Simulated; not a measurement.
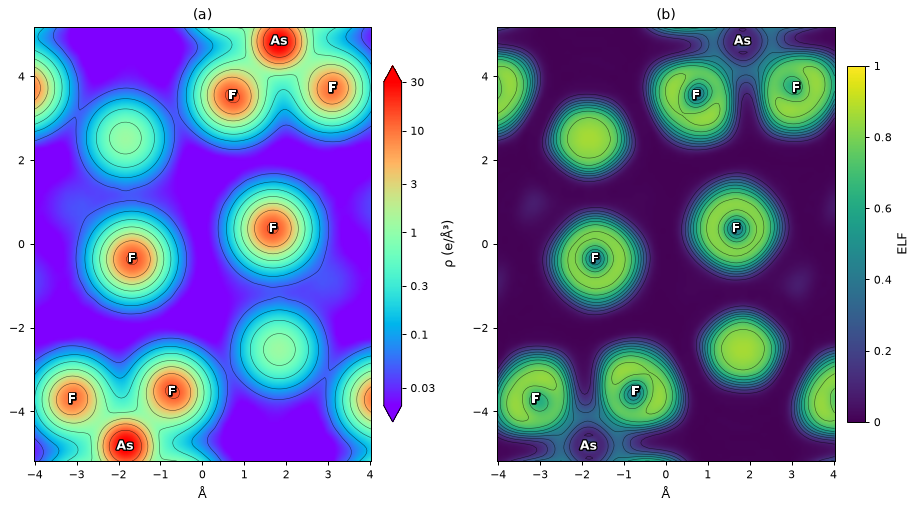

Figure. KAsF₆. (a) valence charge density (pseudo); (b) electron localisation function on the (101̄) plane of the conventional cell.

Space group R-3.

Theory: DFT PBE, plane waves, PAW.

The calculation's input:

```
crystal:
  lattice:
    - [3.674, 2.121185, 2.424667]
    - [-3.674, 2.121185, 2.424667]
    - [0.0, -4.24237, 2.424667]
  atoms:
    - { symbol: K, position: [0.5, 0.5, 0.5] }
    - { symbol: As, position: [0.0, 0.0, 0.0] }
    - { symbol: F, position: [0.2673, 0.225397, 0.9216] }
    - { symbol: F, position: [0.9216, 0.2673, 0.22539699999999996] }
    - { symbol: F, position: [0.22539699999999996, 0.9216, 0.2673] }
    - { symbol: F, position: [0.7326999999999999, 0.7746029999999999, 0.0784] }
    - { symbol: F, position: [0.07840000000000003, 0.7327, 0.774603] }
    - { symbol: F, position: [0.774603, 0.07839999999999994, 0.7327] }
kpoints:
  mp_grid:
    grid: [3, 3, 3]
  band_path:
    path:
      - [0.0, 0.0, 0.0]
      - [0.5, 0.0, 0.0]
      - [0.5, -0.5, 0.5]
      - [0.38444, -0.61556, 0.38444]
    npoints: 10
hamiltonian:
  xc: pbe
  pseudopotentials:
    kind: paw
scf:
  n_extra_bands: 8
  occupations:
    method: fixed
output:
  write_density: true
  volumetric_format: npy
  elf: true
```

Command:

```sh
python bands.py --xc PBE
```

Below, planes, directions and counts refer to the conventional cell (a = 7.35 Å, b = 7.35 Å, c = 7.27 Å, α = 90.00°, β = 90.00°, γ = 120.00°).

Q: What does the map show?

A: The section cuts through As and F sites.
Atoms just off the plane (K, 0.8 Å away) can leave unmarked features too.
As–F (1.71 Å): the density is about 1.2 e/Å³ at the midpoint; the ELF peaks at about 0.75 in the valence shell of F, 0.6 Å from its nucleus, and is about 0.55 at the midpoint.
Between the atoms the lowest density in this plane is 0.01 e/Å³.

Q: Does the calculation make it a metal, or give it a gap?

A: It is gapped, with a Kohn–Sham gap of 6.1 eV on the k-point mesh (the band edges may lie off the mesh, which would make the gap smaller).

The run behind this (8 atoms in its input) took 6.2 s on one thread of Arm Neoverse V1. The host was shared, so the time is rough. The program was a development build.
